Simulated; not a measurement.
## A series of single points on CdCl2

System: CdCl2 (3 atoms in the cell).
Method: Kohn-Sham DFT of a periodic cell, PBE, built-in PAW, no spin polarisation.

The 5 runs differ only in the geometry, by an even scaling of the cell at fixed fractional positions. The structure derives from an entry of the Crystallography Open Database.

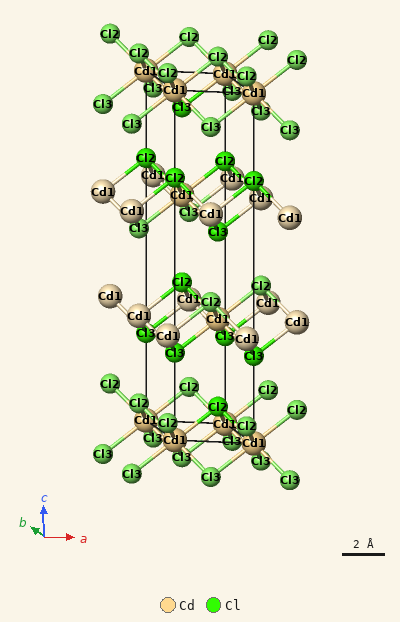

Figure 1. The structure of run 3 (ball-and-stick view of the cell 3 times as large as that of the calculation, set on its symmetry axes, seen slightly off an axis; neighbours outside the cell are drawn fainter; atoms are numbered from 1 in the order of the input).

**Input of run 3**
```yaml
crystal:
  lattice:
    - [1.9377487159, 1.1187597428, 5.8585441696]
    - [-1.9377487159, 1.1187597428, 5.8585441696]
    - [0.0, -2.2375194855, 5.8585441696]
  atoms:
    - { symbol: Cd, position: [0.0, 0.0, 0.0] }
    - { symbol: Cl, position: [0.75, 0.75, 0.75] }
    - { symbol: Cl, position: [0.25, 0.25, 0.25] }
hamiltonian:
  xc: pbe
  pseudopotentials: { kind: paw }
kpoints:
  mp_grid: { grid: [8, 8, 8] }
scf:
  occupations: { method: fermi_dirac, width: 0.05 }
output:
  forces: true
  stress: true
  eigenvalues: true
```

Command:
```bash
dft run input.yaml --threads 2 --pin off --max-ram 5120MiB --backend cpu --events-out ev --progress --plain --runs-dir out
```

Lattice vectors (Å) and fractional positions of run 3:
```
   1.937749    1.118760    5.858544
  -1.937749    1.118760    5.858544
   0.000000   -2.237519    5.858544
Cd  0.000000  0.000000  0.000000
Cl  0.750000  0.750000  0.750000
Cl  0.250000  0.250000  0.250000
```

Run 4 differs from it as follows:
```diff
-    - [1.9377487159, 1.1187597428, 5.8585441696]
-    - [-1.9377487159, 1.1187597428, 5.8585441696]
-    - [0.0, -2.2375194855, 5.8585441696]
+    - [1.9503318524, 1.12602462, 5.8965877302]
+    - [-1.9503318524, 1.12602462, 5.8965877302]
+    - [0.0, -2.25204924, 5.8965877302]
```

**Results, with one run withheld**

```csv
run,volume per atom (Å³),"free energy per atom, from the lowest run given (meV)",pressure (GPa),gap on the mesh (eV)
1,23.907,19.34,3.83,3.57
2,24.903,3.07,1.49,3.42
3,25.401,0.00,0.51,3.34
4,25.899,?,?,?
5,26.397,2.24,−1.16,3.20
```

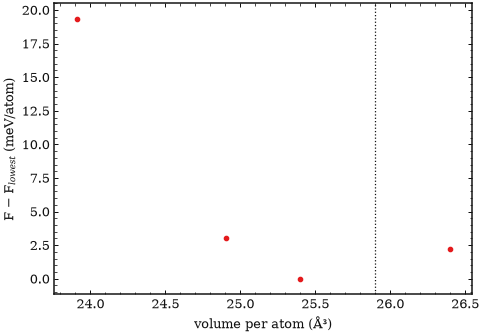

Figure 2. Free energy per atom of the runs given; the dotted line marks run 4.

What should run 4 give?

A quadratic polynomial in V^(−2/3) (the Birch–Murnaghan form), fitted to the 4 runs given, misses them by at most 0.02 meV per atom. With x = V^(−2/3) − 0.11657 Å⁻², it reads F = 1.3186 + 2121.2 x + 6.2726e+05 x² (meV per atom). At run 4 it gives −0.22 meV per atom, and the run itself gives −0.18. The slope of the fit gives a pressure −dF/dV of −0.38 GPa there, and the run prints −0.38 GPa. The fit has its minimum at 25.683 Å³ per atom, where V d²F/dV² gives 45.9 GPa. Cell shape and fractional positions are held, so this is the stiffness under even scaling; the relaxed bulk modulus wasn't computed and can be far lower in a crystal of layers, chains or molecules like this one. The gap on the mesh goes, without turning, from 3.57 eV in run 1 to 3.20 eV in run 5; run 4 has 3.27 eV. These are gaps of this functional on this mesh, which can miss the band edges; they aren't the measured gap.

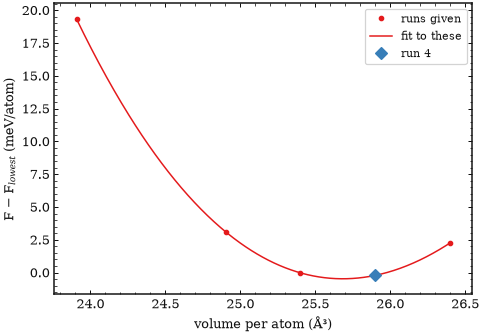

Figure 3. The fit and the withheld run.

**Output, shortened to warnings, some set-up lines, iterations and results (run 4)**
```
Basis set: ecut = 420 eV, 1525 PW (Γ), FFT grids on a1−a3, a2−a3, a3, exchange–correlation on 54×54×90 points (8 copies of the dense FFT grid, shifted against one another)
Symmetry: 12 space group operations
k-points: 65 of 512
Initial density: superposition of atomic densities (neutral atoms: chi_scale 0, normalization atom), corrected by the library's trained network
[...]
SCF iter   1: F=—  HF=-10416.726895 eV  |F-HF|=—  |Δ(HF+E_count)|=         —  Δρ=3.69e-4  dr2=5.93e-5  ethr=1.77e-3  ⟨swp⟩=5.9  Hψ=6340  notcnv=0
SCF iter   2: F=—  HF=-10416.727688 eV  |F-HF|=—  |Δ(HF+E_count)|=   7.93e-4  Δρ=2.39e-4  dr2=2.11e-5  ethr=1.74e-7  ⟨swp⟩=3.0  Hψ=3491  notcnv=0
SCF iter   3: F=—  HF=-10416.727706 eV  |F-HF|=—  |Δ(HF+E_count)|=   1.84e-5  Δρ=1.14e-4  dr2=3.74e-6  ethr=6.20e-8  ⟨swp⟩=2.0  Hψ=1754  notcnv=0
SCF iter   4: F=—  HF=-10416.727716 eV  |F-HF|=—  |Δ(HF+E_count)|=   1.05e-5  Δρ=1.71e-5  dr2=3.59e-7  ethr=1.10e-8  ⟨swp⟩=2.0  Hψ=2210  notcnv=0
SCF iter   5: F=-10416.727716 eV  HF=-10416.727716 eV  |F-HF|=4.07e-8  |Δ(HF+E_count)|=   1.41e-8  Δρ=7.11e-6  dr2=6.89e-8  ethr=1.05e-9  ⟨swp⟩=3.0  Hψ=2362  notcnv=0
SCF iter   6: F=-10416.727716 eV  HF=-10416.727716 eV  |F-HF|=7.03e-9  |Δ(HF+E_count)|=   4.52e-9  Δρ=3.58e-6  dr2=1.42e-8  ethr=2.03e-10  ⟨swp⟩=2.0  Hψ=5063  notcnv=0
SCF 1 converged in 6 iterations: F = -10416.727716 eV  dr2 = 1.42e-8
SCF converged after 6 iterations
Free energy (F): -10416.727716 eV
Harris-Foulkes:  -10416.727716 eV  (|F-HF|=7.03e-9)
Internal energy: -10416.727716 eV  (E = F + TS)
E sigma→0 (E₀):  -10416.727716 eV
Fermi energy:    5.171654 eV
--- Per-component energies (eV) ---
  E_band       = -581.826234
  E_kinetic    = 825.242208
  E_local      = -5036.576870  (includes V_loc(G=0)·N_el)
  E_nonlocal   = 92.446798
  E_hartree    = 2268.753236
  E_xc         = -389.452871
  E_vxc        = -463.593115  (∫ρ·V_xc dr)
  E_paw        = -5403.667844  (= ΣΔE_a)
  E_vpaw       = -536.852569  (= ΣTr[D̂ρ^β])
  E_aug_tail   = 0.000192  (compensation charges beyond the density's cutoff)
  E_ewald      = -2773.472566
  E_smearing   = -0.000000  (= −TS)
  E_closure    = 0.000000  (closes the sum)
  Σ components = -10416.727716   (vs F -10416.727716, Δ=0.00e0)
--- Forces (eV/Å), atoms counted from 1 ---
  atom   1  Cd    -0.00000000     0.00000000     0.00000000
  atom   2  Cl    -0.00000000    -0.00000000    -0.30993778
  atom   3  Cl     0.00000000     0.00000000     0.30993778
  max |Σ_I F_I| component: 9.25e-18 eV/Å
--- Stress (GPa, compression-positive) ---
       -0.398174       0.000000       0.000000
        0.000000      -0.398174       0.000000
        0.000000       0.000000      -0.329592
  P = ⅓ Tr σ = -0.3753 GPa (-3.753 kbar)
```

Time and hardware: 5 timed runs behind this (PBE single point; inputs of 3 atoms) took 2.9 to 3.9 s of wall time each (median 3.7 s), on 2 threads of Intel Xeon at 2.7 GHz. The hosts were shared with other jobs. The program was a development build.
